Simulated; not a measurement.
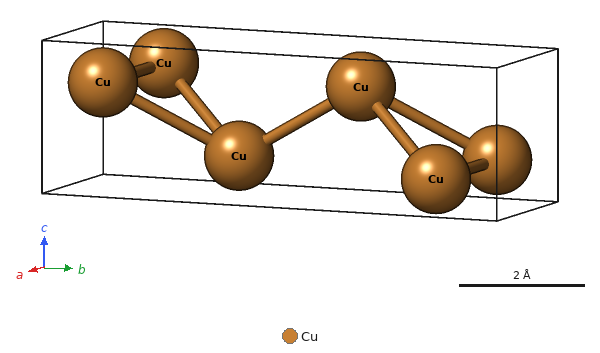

*The starting structure (ball-and-stick view of the cell 2 times as large as that of the calculation, set on its symmetry axes, seen slightly off an axis). An atom can appear more than once, as a periodic image.*

Near neighbours in the periodic cell (some may lie outside the picture): Cu has 10 Cu at 2.44 to 2.54 Å.

# Run report: Cu, geometry relaxation

- system: Cu (Cmcm, 2 atoms in the cell)
- method: DFT r2SCAN, scalar-relativistic, plane waves, PAW, no spin polarisation

The structure derives from a Materials Project entry.

**The input**
```yaml
crystal:
  lattice:
    - [1.21846369, -3.9763780104, 0.0]
    - [1.21846369, 3.9763780104, 0.0]
    - [0.0, 0.0, 2.4754955235]
  atoms:
    - { symbol: Cu, position: [0.13386665, 0.86613335, 0.25] }
    - { symbol: Cu, position: [0.86613335, 0.13386665, 0.75] }
basis:
  ecutwfc: 500
kpoints:
  mp_grid: { grid: [18, 18, 16] }
hamiltonian:
  xc: r2scan
scf:
  occupations: { method: gaussian, width: 0.1 }
output:
  forces: true
  stress: true
  eigenvalues: true
  write_density: true
  write_potential: true
  elf: true
  volumetric_format: npy
relax:
  adjacent_minimum: "off"
  f_tol: 0.005
  max_steps: 80
  cell: { stress_tol: 0.05 }
```

Hardware: 2 threads of AMD EPYC (Zen 5), 32 GiB of memory available, shared host.

Command:
```bash
dft run input.yaml --threads 2 --pin off --max-ram 5120MiB --backend cpu --events-out ev --progress --plain --runs-dir out
```

**What the program printed**
```
Engine: dft, x86_64-unknown-linux-gnu
Pseudopotentials: kind: paw
Pseudopotential: Cu, paw, valence charge 19, recommended cutoff 500 eV (meta_gga), Cu.paw
Functional definition: r2SCAN
  parameter k0 = 0.174
  parameter k1 = 0.065
  parameter a1 = 4.9479
  exchange = r2scan_x(k0 = k0, k1 = k1, a1 = a1)
  correlation = r2scan_c
Crystal: 2 atoms, lattice volume = 23.988 Å³
Basis set: ecut = 500 eV, 607 PW (Γ), exchange–correlation on 128×128×80 points (64 copies of the dense FFT grid, shifted against one another)
Bands: 23, of which v1, the nominal top of the filled ones, is band 19 counted from 1 (18 counted from 0)
Symmetry: 8 space group operations
Space group: Cmcm (ITA 63), of the structure as read, at distance tolerance 2.9e-5 Å
k-points: 819 of 5184
Non-local potential: Cu, projectors of the file, l = 0: 3, l = 1: 2, l = 2: 3, l = 3: 1
PAW form: soft (Blöchl's): semilocal exchange-correlation on the pseudo side does not see the compensation charge
PAW frozen core: Cu, regenerated for the run's functional (the file was generated under x = pbe(κ = 0.804, μ = 0.2195149727645171), c = pbe(β = 0.06672455060314922))
PAW one-centre angular grid: Cu, 590 points (default); XC on 160 Gauss nodes
Initial density: superposition of atomic densities (neutral atoms: chi_scale 0, normalization atom), corrected by the library's trained network
Initial wavefunctions: pseudopotential atomic-orbital guess
Functional: x = r2scan, c = r2scan; τ floored in thin density (d = 2e-4 eV/Å³)
SCF iter   1: F=—  HF=-13262.201907 eV  |F-HF|=—  |Δ(HF+E_count)|=         —  Δρ=4.01e-2  dr2=2.14e-1  dr2_τ=1.76e-3  ethr=1.77e-3  ⟨swp⟩=4.9  Hψ=69575  notcnv=0
preconditioner: auto → none  [metal: Δε(μ)=0.003 eV  Ē_g=11.187 eV  σ=0.100 eV  W_gap=0.02  n_scr=8 (ndim 8)  ℏωp=35.6 eV  f_vac=0.000  D(μ)=0.59/eV (n_scr^D=2)  sad-step TF]
SCF iter   2: F=—  HF=-13262.180581 eV  |F-HF|=—  |Δ(HF+E_count)|=   2.13e-2  Δρ=1.14e-2  dr2=1.10e-2  dr2_τ=2.44e-3  ethr=5.64e-4  ⟨swp⟩=2.1  Hψ=36976  notcnv=0  defer=147
SCF iter   3: F=—  HF=-13262.167131 eV  |F-HF|=—  |Δ(HF+E_count)|=   1.35e-2  Δρ=6.28e-3  dr2=6.55e-3  dr2_τ=5.21e-5  ethr=2.89e-5  ⟨swp⟩=2.0  Hψ=37368  notcnv=0  defer=147
SCF iter   4: F=—  HF=-13262.165331 eV  |F-HF|=—  |Δ(HF+E_count)|=   1.80e-3  Δρ=8.80e-4  dr2=1.79e-4  dr2_τ=9.15e-6  ethr=1.72e-5  ⟨swp⟩=1.8  Hψ=24934  notcnv=0  defer=147
SCF iter   5: F=—  HF=-13262.165357 eV  |F-HF|=—  |Δ(HF+E_count)|=   2.66e-5  Δρ=9.02e-4  dr2=8.48e-5  dr2_τ=6.56e-7  ethr=4.72e-7  ⟨swp⟩=2.0  Hψ=27656  notcnv=0  defer=147
SCF iter   6: F=—  HF=-13262.165409 eV  |F-HF|=—  |Δ(HF+E_count)|=   5.19e-5  Δρ=1.16e-4  dr2=1.31e-6  dr2_τ=4.16e-8  ethr=2.23e-7  ⟨swp⟩=2.0  Hψ=27375  notcnv=0  defer=147
SCF iter   7: F=-13262.165411 eV  HF=-13262.165411 eV  |F-HF|=1.11e-7  |Δ(HF+E_count)|=   2.17e-6  Δρ=1.99e-5  dr2=5.11e-8  dr2_τ=1.80e-9  ethr=2.63e-10  ⟨swp⟩=6.7  Hψ=131378  notcnv=0
SCF 1 converged in 7 iterations: F = -13262.165411 eV  dr2 = 5.11e-8
  greatest PAW one-centre occupation: 1.000 electrons in one spin orbital (limit 2), on the Cu atom at site 1 (counted from 0), in its partial waves of l = 0
relax step   1: F+E_penalty+E_count = -13262.16541140 eV  Δ(F+E_penalty+E_count) = +0.000e0 eV  max|allowed force component| = 6.374e-3 eV/Å  Δτ_max = 0.0000 Å  P = +0.242 GPa  Ω = 23.988 Å³  (7 SCF iters, dr2 threshold 1.00e-7 eV, accepted)
Crystal: 2 atoms, lattice volume = 24.007 Å³
Initial density: handed on by an earlier stage of this run
Initial wavefunctions: those handed on with the density
iter 1 solved again at ethr=5.33e-8 eV; its pass at ethr=3.10e-3 eV (dr2=2.03e-5 eV) is discarded
SCF iter   1: F=—  HF=-13262.165403 eV  |F-HF|=—  |Δ(HF+E_count)|=         —  Δρ=3.66e-4  dr2=1.99e-5  dr2_τ=1.52e-5  ethr=5.33e-8  ⟨swp⟩=2.7  Hψ=85134  notcnv=0
preconditioner: auto → none  [metal: Δε(μ)=0.004 eV  Ē_g=10.987 eV  σ=0.100 eV  W_gap=0.02  n_scr=8 (ndim 8)  ℏωp=35.5 eV  f_vac=0.000  D(μ)=0.64/eV (n_scr^D=2)]
SCF iter   2: F=—  HF=-13262.165431 eV  |F-HF|=—  |Δ(HF+E_count)|=   2.85e-5  Δρ=5.15e-4  dr2=3.33e-5  dr2_τ=2.22e-7  ethr=5.25e-8  ⟨swp⟩=2.0  Hψ=32165  notcnv=0
SCF iter   3: F=—  HF=-13262.165422 eV  |F-HF|=—  |Δ(HF+E_count)|=   9.03e-6  Δρ=4.79e-5  dr2=1.99e-7  dr2_τ=2.03e-9  ethr=5.25e-8  ⟨swp⟩=2.0  Hψ=27377  notcnv=0
SCF iter   4: F=-13262.165422 eV  HF=-13262.165422 eV  |F-HF|=4.38e-9  |Δ(HF+E_count)|=   1.82e-8  Δρ=1.09e-5  dr2=2.61e-8  dr2_τ=4.17e-10  ethr=4.77e-10  ⟨swp⟩=8.9  Hψ=132879  notcnv=0
SCF 2 converged in 4 iterations: F = -13262.165422 eV  dr2 = 2.61e-8
relax step   2: F+E_penalty+E_count = -13262.16542236 eV  Δ(F+E_penalty+E_count) = -1.096e-5 eV  max|allowed force component| = 3.809e-3 eV/Å  Δτ_max = 0.0001 Å  P = +0.125 GPa  Ω = 24.007 Å³  energy of the carried Pulay correction = -1.213e-5 eV  (4 SCF iters, dr2 threshold 1.81e-7 eV, accepted)
Crystal: 2 atoms, lattice volume = 24.027 Å³
iter 1 solved again at ethr=6.58e-8 eV; its pass at ethr=3.10e-3 eV (dr2=2.50e-5 eV) is discarded
SCF iter   1: F=—  HF=-13262.165394 eV  |F-HF|=—  |Δ(HF+E_count)|=         —  Δρ=4.02e-4  dr2=2.46e-5  dr2_τ=2.00e-5  ethr=6.58e-8  ⟨swp⟩=2.6  Hψ=86502  notcnv=0
preconditioner: auto → none  [metal: Δε(μ)=0.004 eV  Ē_g=10.980 eV  σ=0.100 eV  W_gap=0.02  n_scr=8 (ndim 8)  ℏωp=35.5 eV  f_vac=0.000  D(μ)=0.64/eV (n_scr^D=2)]
SCF iter   2: F=—  HF=-13262.165429 eV  |F-HF|=—  |Δ(HF+E_count)|=   3.54e-5  Δρ=5.74e-4  dr2=4.14e-5  dr2_τ=2.84e-7  ethr=6.47e-8  ⟨swp⟩=2.0  Hψ=32441  notcnv=0
SCF iter   3: F=—  HF=-13262.165418 eV  |F-HF|=—  |Δ(HF+E_count)|=   1.11e-5  Δρ=6.52e-5  dr2=3.76e-7  dr2_τ=4.67e-9  ethr=6.47e-8  ⟨swp⟩=2.0  Hψ=27361  notcnv=0
SCF iter   4: F=-13262.165418 eV  HF=-13262.165418 eV  |F-HF|=3.80e-8  |Δ(HF+E_count)|=   4.38e-8  Δρ=1.31e-5  dr2=1.91e-8  dr2_τ=6.12e-10  ethr=1.37e-10  ⟨swp⟩=9.0  Hψ=135132  notcnv=0
SCF 3 converged in 4 iterations: F = -13262.165418 eV  dr2 = 1.91e-8
relax step   3: F+E_penalty+E_count = -13262.16541812 eV  Δ(F+E_penalty+E_count) = +4.240e-6 eV  max|allowed force component| = 1.038e-4 eV/Å  Δτ_max = 0.0001 Å  P = -0.002 GPa  Ω = 24.027 Å³  energy of the carried Pulay correction = -2.527e-5 eV  (4 SCF iters, dr2 threshold 5.22e-8 eV, accepted)
Initial wavefunctions: pseudopotential atomic-orbital guess (no wavefunctions were taken with the density)
iter 1 solved again at ethr=4.81e-10 eV; its pass at ethr=3.10e-3 eV (dr2=1.83e-7 eV) is discarded
SCF iter   1: F=—  HF=-13262.165438 eV  |F-HF|=—  |Δ(HF+E_count)|=         —  Δρ=6.60e-5  dr2=3.89e-8  dr2_τ=2.05e-9  ethr=4.81e-10  ⟨swp⟩=4.1  Hψ=137212  notcnv=0
preconditioner: auto → none  [metal: Δε(μ)=0.003 eV  Ē_g=10.978 eV  σ=0.100 eV  W_gap=0.02  n_scr=8 (ndim 8)  ℏωp=35.5 eV  f_vac=0.000  D(μ)=0.64/eV (n_scr^D=2)]
SCF iter   2: F=—  HF=-13262.165444 eV  |F-HF|=—  |Δ(HF+E_count)|=   5.21e-6  Δρ=3.43e-5  dr2=1.32e-8  dr2_τ=6.42e-8  ethr=1.02e-10  ⟨swp⟩=2.0  Hψ=27880  notcnv=0
SCF iter   3: F=—  HF=-13262.165445 eV  |F-HF|=—  |Δ(HF+E_count)|=   1.78e-6  Δρ=1.18e-5  dr2=4.22e-9  dr2_τ=7.33e-9  ethr=3.48e-11  ⟨swp⟩=2.0  Hψ=27889  notcnv=0
SCF iter   4: F=—  HF=-13262.165446 eV  |F-HF|=—  |Δ(HF+E_count)|=   2.28e-7  Δρ=1.07e-5  dr2=1.49e-8  dr2_τ=1.63e-10  ethr=1.11e-11  ⟨swp⟩=2.0  Hψ=34469  notcnv=0
SCF iter   5: F=—  HF=-13262.165446 eV  |F-HF|=—  |Δ(HF+E_count)|=   1.18e-9  Δρ=1.48e-6  dr2=6.88e-10  dr2_τ=5.76e-11  ethr=1.11e-11  ⟨swp⟩=2.0  Hψ=27899  notcnv=0
SCF iter   6: F=-13262.165446 eV  HF=-13262.165446 eV  |F-HF|=6.37e-11  |Δ(HF+E_count)|=  8.71e-10  Δρ=2.85e-7  dr2=1.06e-11  dr2_τ=2.25e-12  ethr=1.00e-12  ⟨swp⟩=4.5  Hψ=95210  notcnv=0
SCF 4 converged in 6 iterations: F = -13262.165446 eV  dr2 = 1.06e-11
relax step   4: F+E_penalty+E_count = -13262.16544558 eV  Δ(F+E_penalty+E_count) = -2.746e-5 eV  max|allowed force component| = 8.189e-5 eV/Å  Δτ_max = 0.0000 Å  P = -0.002 GPa  Ω = 24.027 Å³  stress off target by 1.49e-2 GPa  SCF on the basis re-selected at this cell (its energy is not comparable with the rows above)  (6 SCF iters)
```

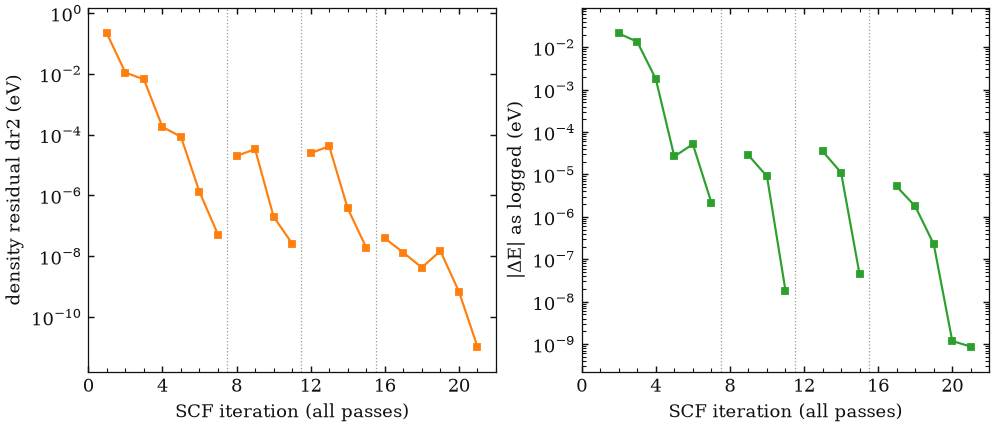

*Convergence of the self-consistent field: density residual dr2 and size of the energy change against the SCF iteration. The dotted lines part the SCF passes of the relaxation: geometry steps, rejected trials and re-solves on a re-selected basis.*

The passes take 7, 4, 4 and 6 iterations.

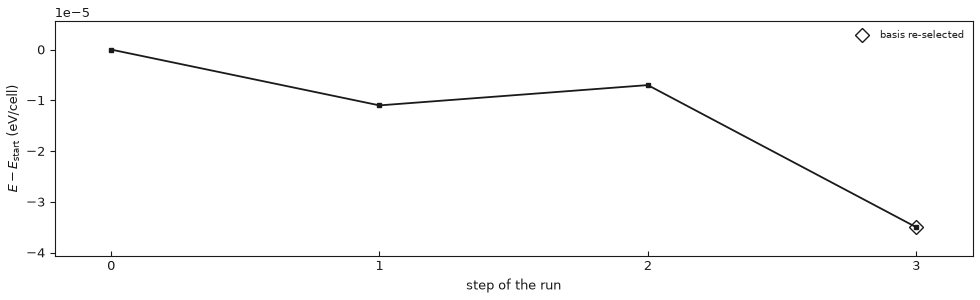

*Progress of the relaxation, step by step (the first geometry is step 0 here and step 1 in the log).*

The energy falls by next to nothing (0.0 meV per cell of the calculation) in 2 geometry steps. The largest force component goes from 0.0064 to under 0.0001 eV/Å. The pressure goes from 0.24 to 0.00 GPa. No atom moves by more than 0.005 Å relative to the cell. A last SCF at the same geometry on a re-selected plane-wave basis shifts the energy by next to nothing (0.0 meV per cell of the calculation).

```
basis re-selected at this cell: Δ(F+E_penalty+E_count) = -2.746e-5 eV, ΔP = +0.001 GPa vs the last step (what re-selecting the basis moved, of the pressure what is left beyond the Pulay correction that the steps carried, after the strain that the cell walked since its last selection, with what the two solves' SCF thresholds leave and, on support functions, any second-order correction that the steps lacked; it is no measure of the basis error at this ecutwfc). This SCF's stress stands 1.49e-2 GPa from its target on what of the cell is left free (relax.cell.stress_tol is 5.00e-2 GPa) and its largest allowed force component is 8.19e-5 eV/Å (relax.f_tol is 5.00e-3 eV/Å): within both
SCF converged after 6 iterations
Free energy (F): -13262.165446 eV
Harris-Foulkes:  -13262.165446 eV  (|F-HF|=6.37e-11)
Internal energy: -13262.162226 eV  (E = F + TS)
E sigma→0 (E₀):  -13262.163836 eV
Entropy (-TS):   -0.003219 eV (-1.610 meV/atom)
Fermi energy:    16.184228 eV
--- Per-component energies (eV) ---
  E_band       = -786.087385
  E_kinetic    = 600.096748
  E_local      = -8292.031840  (includes V_loc(G=0)·N_el)
  E_nonlocal   = 792.339031
  E_hartree    = 3664.787620
  E_xc         = -167.290091
  E_vxc        = -248.895832  (∫ρ·V_xc dr)
  E_paw        = -3357.786556  (= ΣΔE_a)
  E_vpaw       = -985.115647  (= ΣTr[D̂ρ^β])
  E_aug_tail   = 0.000305  (compensation charges beyond the density's cutoff)
  E_vtau       = 17.944413  (kinetic-family band-sum trace: ∫τ·v_τ [+ j·A + Jᵃ·Aᵃ] dr)
  E_ewald      = -6501.675228
  E_core_change = -0.602216  (= ΣΔE_core)
  E_smearing   = -0.003219  (= −TS)
  E_closure    = 0.000000  (closes the sum)
  Σ components = -13262.165446   (vs F -13262.165446, Δ=0.00e0)
--- Forces (eV/Å), atoms counted from 1 ---
  atom   1  Cu    -0.00000000    -0.00008189    -0.00000000
  atom   2  Cu     0.00000000     0.00008189     0.00000000
  max |Σ_I F_I| component: 0.00e0 eV/Å
--- Stress (GPa, compression-positive) ---
        0.010082      -0.000000       0.000000
       -0.000000      -0.014852       0.000000
        0.000000       0.000000       0.000245
  P = ⅓ Tr σ = -0.0015 GPa (-0.015 kbar)
--- Band table (eV; the first three rows and the last of 819) ---
  k-point 0: bands = ["-100.2341", "-100.2159", "-56.1209", "-56.0343", "-55.9966", "-55.9950", "-55.9887", "-55.9751", "6.6245", "11.0883", "11.8870", "12.3796", "13.1030", "13.3637", "13.7878", "14.1014", "14.2822", "14.4230", "14.7176", "16.1475", "21.2559", "31.6077", "35.3330"]
  k-point 1: bands = ["-100.2337", "-100.2158", "-56.1194", "-56.0371", "-56.0001", "-55.9959", "-55.9884", "-55.9750", "6.7302", "11.1495", "11.8999", "12.3922", "13.0784", "13.3858", "13.7784", "14.0547", "14.3073", "14.4130", "14.4482", "16.5319", "21.2911", "30.3332", "35.4618"]
  k-point 2: bands = ["-100.2324", "-100.2155", "-56.1150", "-56.0451", "-56.0102", "-55.9986", "-55.9873", "-55.9747", "7.0442", "11.3229", "11.9355", "12.4200", "13.0105", "13.4413", "13.7480", "13.9519", "14.0109", "14.3492", "14.3896", "17.3325", "21.4014", "28.0242", "35.8429"]
  k-point 818: bands = ["-100.2177", "-100.2177", "-56.1260", "-56.1260", "-56.0230", "-56.0230", "-55.9754", "-55.9754", "11.0144", "11.0144", "12.5013", "12.5013", "13.6388", "13.6388", "14.1359", "14.1359", "14.5974", "14.5974", "15.2003", "15.2003", "20.1065", "20.1065", "34.8570"]
--- Relaxed structure (3 steps of the walk, 3 accepted, 1 SCFs on fresh bases) ---
  F+E_penalty+E_count = -13262.16544558 eV   max|allowed force component| = 8.189e-5 eV/Å   (the final SCF, on the basis selected at the relaxed cell)
  cell:  # Å, volume = 24.0271 Å³
    - [1.2192992035429022, -3.977594264189446, -2.0948713327838027e-19]
    - [1.2192992035429022, 3.977594264189446, 2.0948713327837863e-19]
    - [-1.6531229895093927e-33, 1.3041628821634834e-19, 2.4770877152653217]
  atoms:
    - { symbol: Cu, position: [0.13383819172817918, 0.8661618082718208, 0.25] }
    - { symbol: Cu, position: [0.8661618082718208, 0.13383819172817918, 0.7500000000000001] }
```

**Trajectory as extended XYZ (Å, eV, eV/Å), 4 frames, from step=1 to step=4**
```
2
Lattice="1.2185 -3.9764 0.0000 1.2185 3.9764 0.0000 0.0000 0.0000 2.4755" Properties=species:S:1:pos:R:3:forces:R:3 step=1 energy=-13262.16541 pressure_GPa=0.24
Cu    1.2185    2.9118    0.6189    0.0000   0.0064   0.0000
Cu    1.2185   -2.9118    1.8566    0.0000  -0.0064   0.0000
2
Lattice="1.2188 -3.9771 0.0000 1.2188 3.9771 0.0000 0.0000 0.0000 2.4762" Properties=species:S:1:pos:R:3:forces:R:3 step=2 energy=-13262.16542 pressure_GPa=0.13
Cu    1.2188    2.9124    0.6191    0.0000   0.0038   0.0000
Cu    1.2188   -2.9124    1.8572    0.0000  -0.0038   0.0000
2
Lattice="1.2193 -3.9776 0.0000 1.2193 3.9776 0.0000 0.0000 0.0000 2.4771" Properties=species:S:1:pos:R:3:forces:R:3 step=3 energy=-13262.16542 pressure_GPa=-0.00
Cu    1.2193    2.9129    0.6193    0.0000   0.0001   0.0000
Cu    1.2193   -2.9129    1.8578    0.0000  -0.0001   0.0000
2
Lattice="1.2193 -3.9776 0.0000 1.2193 3.9776 0.0000 0.0000 0.0000 2.4771" Properties=species:S:1:pos:R:3:forces:R:3 step=4 energy=-13262.16545 pressure_GPa=-0.00
Cu    1.2193    2.9129    0.6193    0.0000  -0.0001   0.0000
Cu    1.2193   -2.9129    1.8578    0.0000   0.0001   0.0000
```

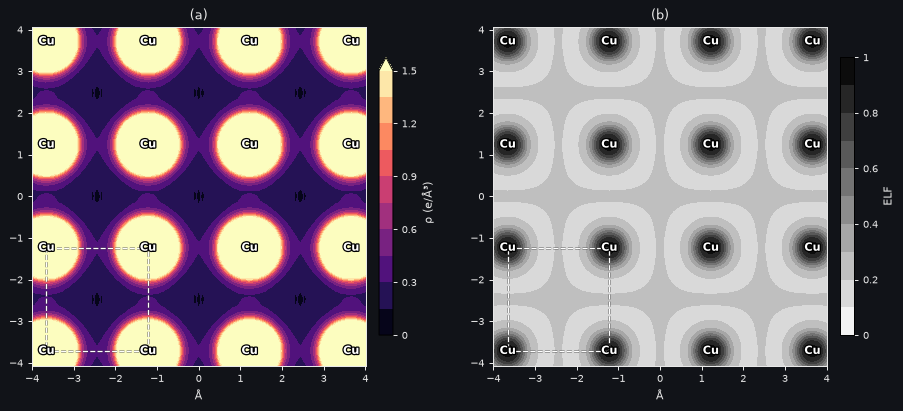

*(a) valence electron density; (b) electron localisation function on the (010) plane of the conventional cell.*

Cu–Cu (2.44 Å): the density is about 0.31 e/Å³ at the midpoint; the ELF is about 0.20 at the midpoint; no shared electron pair. Away from the nuclei the density in this plane falls to 0.14 e/Å³ at its lowest. The strong features right at Cu lie inside the PAW spheres (semicore, d or f shells) and say nothing about bonding. The fields are those of the smooth PAW valence density.

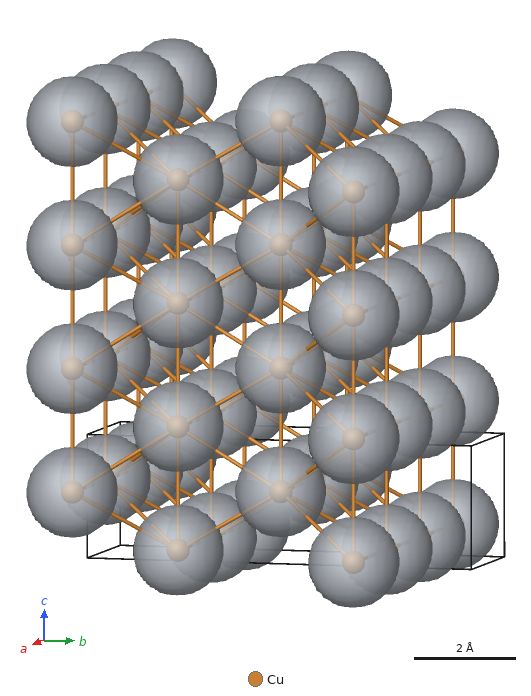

*Isosurface of the valence electron density at 0.6 e/Å³ (grey), seen at an oblique angle. Sticks mark near contacts. The outline is the cell set on symmetry axes.*

At this value the density breaks into separate islands; it holds about 85 % of the electrons treated as valence (semicore included). It is pinched off along the Cu–Cu (2.44 Å) and Cu–Cu (2.54 Å) contacts. On the grid the lowest density along these lines, outside the cores, is 0.31 e/Å³ (Cu–Cu, 2.44 Å) and 0.28 e/Å³ (Cu–Cu, 2.54 Å).

**Key numbers**

```tsv
quantity	value
outcome	converged
space group (tolerance 0.01 Å)	Cmcm (63)
electrons treated	38
free energy	−13262.1654 eV
Fermi energy	16.184 eV
gap on the k-point mesh	none (metallic)
pressure	0.00 GPa
final volume	24.03 Å³
largest force (length of the vector) at the end	under 0.001 eV/Å
final cell	a = 4.160 Å, b = 4.160 Å, c = 2.477 Å, α = 90.00°, β = 90.00°, γ = 145.92°
wall time	41 s (CPU time 80 s)
peak memory	0.9 GiB
```
